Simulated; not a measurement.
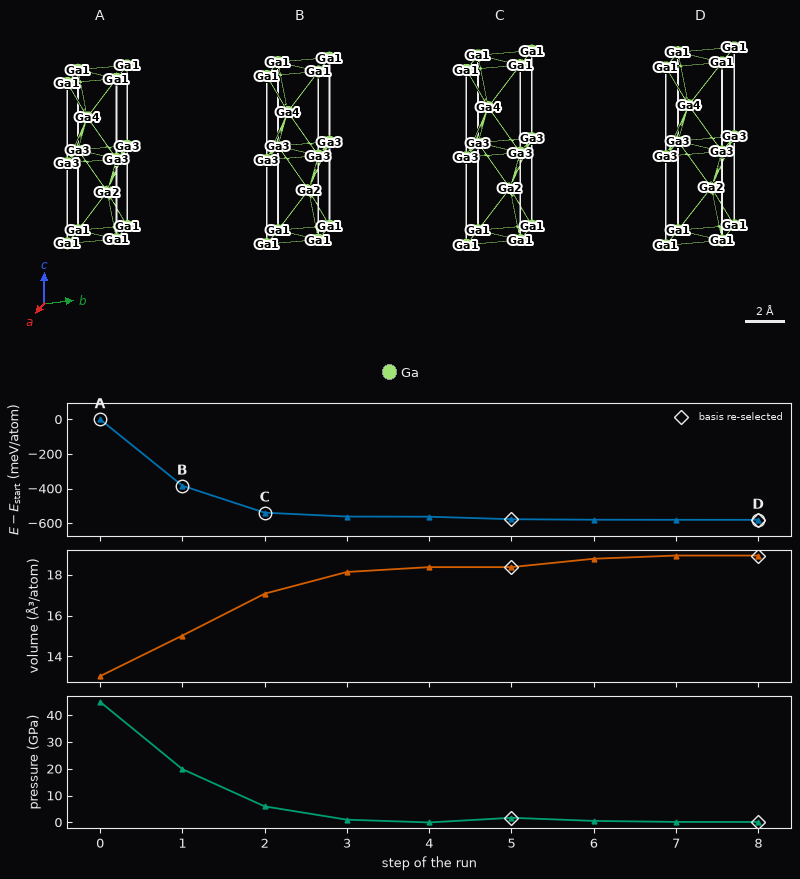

Frames of a relaxation of a crystal of Ga (a generated structure, set up in P6_3/mmc) (coarse preliminary run), marked on the history of the run. A ball-and-stick model of the cell of the calculation, seen slightly off an axis.

Case: Y → Ga on all its sites, cell and atoms relaxed.

These are results of DFT PBE, scalar-relativistic, plane waves, PAW, not measurements. (plane-wave cutoff 420 eV; k-point mesh 12 × 12 × 4; occupations gaussian; smearing width 0.1 eV; no spin polarisation; cell and atoms relaxed; force threshold 0.05 eV/Å; at most 60 steps)

### What happens along the run?

No atom moves by more than 0.005 Å relative to the cell. The drawn cell changes as follows: a = b 2.655 → 3.037 Å (+14.4 %), c 8.546 → 9.479 Å (+10.9 %); the volume changes by +45.2 %. Some distances before and after: Ga1–Ga1 2.655 → 3.037 Å, Ga1–Ga2 2.629 → 2.948 Å. The space group stays P6_3/mmc (No. 194). The energy falls by 581 meV per atom in 6 accepted moves (8 points after the start). All forces vanish by symmetry, so only the cell relaxes. The pressure goes from 44.98 to 0.13 GPa. The SCF was repeated twice at an unchanged geometry on a basis and grid sized afresh for the cell, which shifted the energy by 14.5 meV per atom at most. Cost: 27 s on 1 thread of Intel(R) Xeon(R) 6975P-C (Granite Rapids), with other jobs on the host, peak memory 0.43 GiB. Energy changes below include the shifts from bases selected anew. From step 0 to 1: volume +15.2 %, energy −384 meV per atom. From step 1 to 2: volume +13.6 %, energy −156 meV per atom. From step 2 to 8: volume +10.9 %, energy −41.3 meV per atom.

```json
{"step": "0", "E − E(0), meV/atom": "0.00", "pressure, GPa": "44.98", "volume, Å³/atom": "13.038", "note": ""}
{"step": "1", "E − E(0), meV/atom": "-383.66", "pressure, GPa": "19.86", "volume, Å³/atom": "15.022", "note": ""}
{"step": "2", "E − E(0), meV/atom": "-539.43", "pressure, GPa": "5.96", "volume, Å³/atom": "17.069", "note": ""}
{"step": "3", "E − E(0), meV/atom": "-561.88", "pressure, GPa": "0.98", "volume, Å³/atom": "18.131", "note": ""}
{"step": "4", "E − E(0), meV/atom": "-562.75", "pressure, GPa": "-0.05", "volume, Å³/atom": "18.368", "note": ""}
{"step": "5", "E − E(0), meV/atom": "-577.26", "pressure, GPa": "1.69", "volume, Å³/atom": "18.368", "note": "same geometry, new basis"}
{"step": "6", "E − E(0), meV/atom": "-580.19", "pressure, GPa": "0.52", "volume, Å³/atom": "18.777", "note": ""}
{"step": "7", "E − E(0), meV/atom": "-580.60", "pressure, GPa": "0.15", "volume, Å³/atom": "18.933", "note": ""}
{"step": "8", "E − E(0), meV/atom": "-580.76", "pressure, GPa": "0.13", "volume, Å³/atom": "18.933", "note": "same geometry, new basis"}
```
